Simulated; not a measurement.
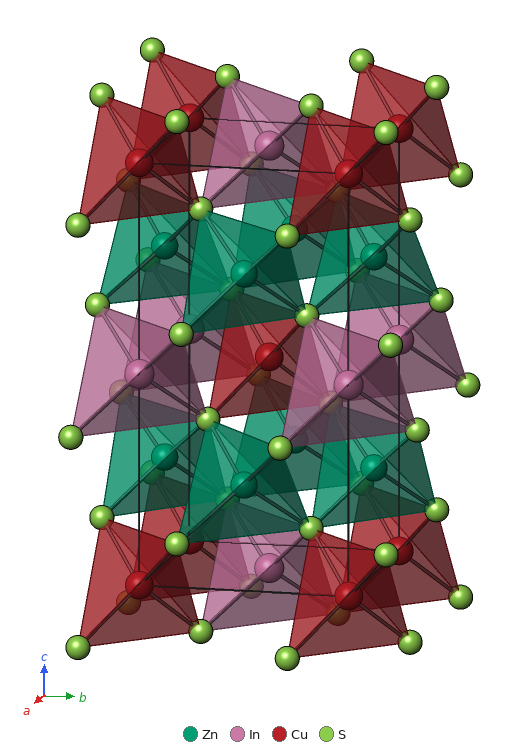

Crystal structure, polyhedral style, seen slightly off an axis. The outline marks the conventional unit cell. Some atoms of the next cells are drawn as well.

Zn2InCuS4, space group I-42m (No. 121), a = 5.454 Å, b = 5.454 Å, c = 10.956 Å, α = 90.00°, β = 90.00°, γ = 90.00°. Its origin is a structure listed in the Materials Project. Earlier steps of the study, as a rule a relaxation of our own, may have changed the cell and positions, so they can lie some per cent off the listed ones. The program was used for an electronic-structure calculation on it.

This one geometry was computed with an electronic-structure code (DFT, plane waves, PAW) at five levels of theory: PBE with spin-orbit coupling, r2SCAN, HSE06, PBE0 and PBE. It was relaxed beforehand with r2SCAN.

Q: Which level gives the highest pressure at this volume, and what does that say about its equilibrium volume?

A: Highest: PBE with spin-orbit coupling (2.1 GPa) and PBE (2.2 GPa), which points to the largest equilibrium volume. Lowest, with the smallest volume: r2SCAN (0.0 GPa). Levels within 0.5 GPa of each other can't be told apart.

Q: How does the band gap change with the level of theory?

A: PBE with spin-orbit coupling: a gap of 0.80 eV, direct; PBE: a gap of 0.82 eV, direct; r2SCAN: a gap of 1.19 eV, direct; HSE06: a gap of 2.05 eV, direct; PBE0: a gap of 2.70 eV, direct.

Q: Collect the results in a table.

A:
| level | cutoff (eV) | k-mesh of the run's cell | gap (eV) | pressure (GPa) |
| --- | --- | --- | --- | --- |
| PBE with spin-orbit coupling | 420 | 6×6×6 | 0.80 | 2.1 |
| r2SCAN | 500 | 6×6×6 | 1.19 | 0.0 |
| HSE06 | 420 | 4×4×4 | 2.05 | 1.1 |
| PBE0 | 420 | 4×4×4 | 2.70 | 0.9 |
| PBE | 420 | 6×6×6 | 0.82 | 2.2 |

Gaps are taken on the k-mesh or band path of each run.

Cost: 5 timed runs behind this (inputs of 8 atoms) took 18 s to 3.3 min of wall time each (median 76 s), on 4 threads of Arm Neoverse V1. For example: PBE band structure, 18 s; r2SCAN single point, 19 s; HSE06 single point, 3.3 min; PBE0 single point, 3.3 min. Launch command: `dft run input.yaml --threads 4 --pin off --max-ram 5529MiB --backend cpu --events-out ev --progress --plain --runs-dir out`. Each time covers all that its run computed. The hosts were shared, so the times are rough. The program was a development build.
